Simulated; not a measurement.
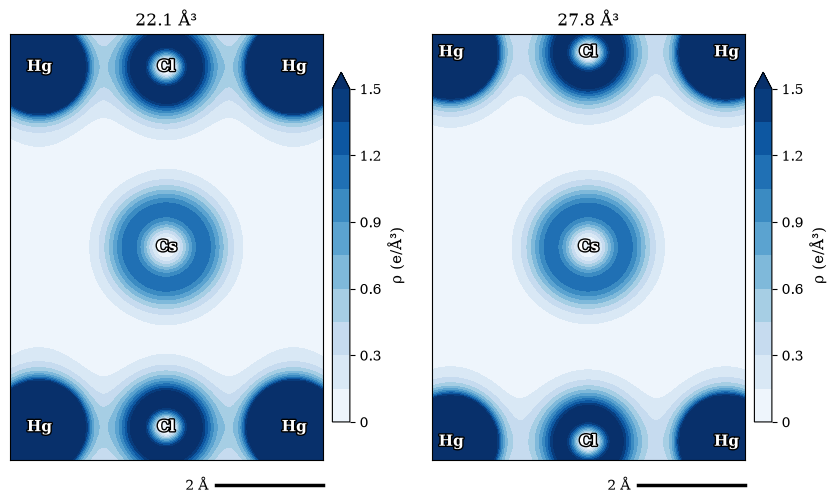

CsHgCl3. The valence pseudo-density of cells scaled evenly to different volumes (given per atom above each panel), on the (011̄) plane of each (indices in the axes of the cell below), at one length scale and on one colour scale.

The calculation used Kohn-Sham DFT of a periodic cell, PBEsol, built-in PAW.

In a PAW calculation such maps are meaningful between the atoms, not at the nuclei.

The largest cell:

```xyz
5
Lattice="5.1816 0.0000 0.0000 0.0000 5.1816 0.0000 0.0000 0.0000 5.1816" Properties=species:S:1:pos:R:3 pbc="T T T"
Hg    2.5908    2.5908    2.5908
Cs    0.0000    0.0000    0.0000
Cl    2.5908    2.5908    0.0000
Cl    2.5908    0.0000    2.5908
Cl    0.0000    2.5908    2.5908
```

| volume (Å³/atom) | Hg–Cl contact in the plane (Å) | ρ at its midpoint (e/Å³) | pressure (GPa) | 
| --- | --- | --- | --- |
| 22.05 | 2.397 | 0.579 | 20.0 | 
| 24.39 | 2.479 | ? | ? | 
| 27.82 | 2.591 | 0.391 | 2.0 | 

Estimate the missing row, and compare with the calculation.

Over the known rows ln ρ falls by 2.02 per Å of Hg–Cl distance (the line through the two), which gives 0.490 e/Å³ at 2.479 Å; the calculation gives 0.484 e/Å³. For the pressure, a straight line in volume between the neighbouring rows gives 12.7 GPa; the calculation gives 10.0, lower because pressure rises ever faster on compression.

Time and hardware: 3 timed runs behind this (PBEsol cell relaxation; inputs of 5 atoms) took 8.8 to 13 s of wall time each, on 2 threads of Intel Xeon Platinum 8488C (Sapphire Rapids). Launch command: `dft run input.yaml --threads 2 --pin off --max-ram 5632MiB --backend cpu --events-out ev --progress --plain --runs-dir out`. The hosts were shared, so the times are rough. The program was a development build.
